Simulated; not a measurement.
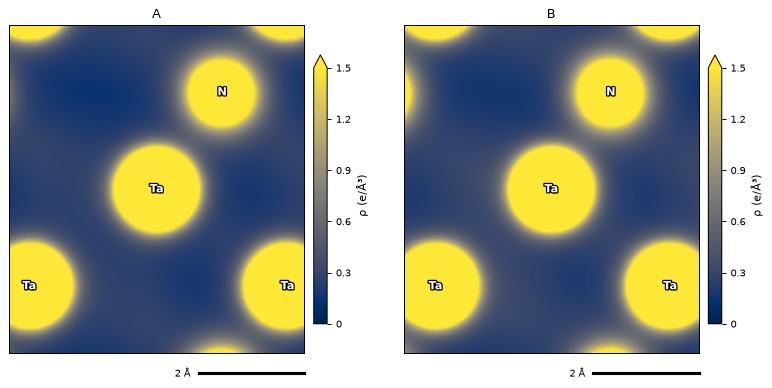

Ta₂N. The valence pseudo-density of two cells that differ in size and shape, on the (110) plane of each (indices in the axes of the calculation cell), at one length scale and on one colour scale; one has 12.0 and the other 13.2 Å³ an atom.

Space group P-1; a point of a scan over the structure, not its minimum; a cell that goes back to a database of computed crystals (as listed there, or changed since), not necessarily the ambient phase; computed without spin polarisation; PAW files of the earlier set (soft_1).

Method: DFT LDA, scalar-relativistic, plane waves, PAW.

In a PAW calculation such maps are meaningful between the atoms, not at the nuclei.

The larger cell:

```
Ta N
1.0
     3.06184   -0.14283    0.00000
    -1.65462    2.72305    0.00000
     0.00000    0.00000    4.89870
Ta N
2 1
Direct
  0.66667 0.33333 0.74669
  0.33333 0.66667 0.25331
  0.00000 0.00000 0.00000
```

The smaller cell: a = 3.065 Å, b = 3.186 Å, c = 4.452 Å, α = 90.00°, β = 90.00°, γ = 123.96°.

> Which is the denser cell? Describe the effect of the change.

Panel B is the smaller cell, by 9 % in volume. From the larger cell to the smaller, one Ta–N contact goes from 2.22 to 2.16 Å, and the density at its midpoint from 0.55 to 0.62 e/Å³; the pressure goes from −4.7 to 30 GPa.

Of two timed runs behind this (LDA single point; inputs of 3 atoms), the shorter took 50 s of wall time and the longer 57 s, on 2 threads of Arm Neoverse N1. Launch command: `dft run input.yaml --threads 2 --pin off --max-ram 4096MiB --backend cpu --events-out ev --progress --plain --runs-dir out`. The hosts were shared with other jobs. The program was a development build.
